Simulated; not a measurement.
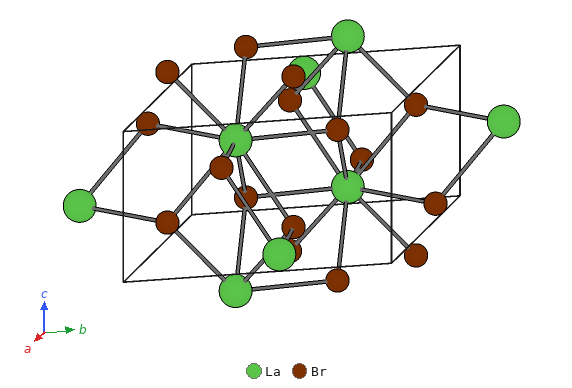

A ball-and-stick picture of a crystal structure, seen slightly off an axis. The outline marks the conventional unit cell. Bonded atoms from the next cells complete the picture.

LaBr3, space group P6_3/m (No. 176), a = 8.077 Å, b = 8.077 Å, c = 4.510 Å, α = 90.00°, β = 90.00°, γ = 120.00°. The cell started as a structure listed in the Materials Project. Earlier steps of the study may have refined or changed the cell and positions. It was run through an electronic-structure code as a DFT input.

This one geometry was computed with an electronic-structure code (DFT, plane waves, PAW) at six levels of theory: PBE0, dielectric-dependent PBE0 (fraction 1/eps_inf of PBE), PBE, HSE06, LC-wPBE and r2SCAN. It was relaxed beforehand with r2SCAN.

> How does the band gap change with the level of theory?

PBE: a gap of 3.00 eV, indirect; r2SCAN: a gap of 3.54 eV, indirect; HSE06: a gap of 4.63 eV, direct; dielectric-dependent PBE0 (fraction 1/eps_inf of PBE): a gap of 5.17 eV, direct; PBE0: a gap of 5.36 eV, direct; LC-wPBE: a gap of 9.71 eV, direct.

> Collect the results in a table.

| level | cutoff (eV) | k-mesh of the run's cell | gap (eV) | pressure (GPa) |
| --- | --- | --- | --- | --- |
| PBE0 | 420 | 3×3×4 | 5.36 | -0.3 |
| dielectric-dependent PBE0 (fraction 1/eps_inf of PBE) | 420 | 3×3×4 | 5.17 | -0.2 |
| PBE | 420 | 6×6×6 | 3.00 | 0.4 |
| HSE06 | 420 | 3×3×4 | 4.63 | -0.3 |
| LC-wPBE | 420 | 3×3×4 | 9.71 | -0.9 |
| r2SCAN | 500 | 6×6×6 | 3.54 | 0.0 |

Gaps are taken on the k-mesh or band path of each run.

Timing: 6 timed runs behind this (inputs of 8 atoms) took 16 s to 3.9 min of wall time each (median 46 s), on 2 threads of AMD EPYC 7R13 (Zen 3), plus one NVIDIA H100 GPU for 4 of the runs. For example: PBE band structure, 16 s on 2 threads; LC-wPBE single point, 68 s on one NVIDIA H100 GPU, with 2 threads. The times give a sense of scale, and aren't a controlled comparison. The hosts were shared with other jobs. The program was a development build.
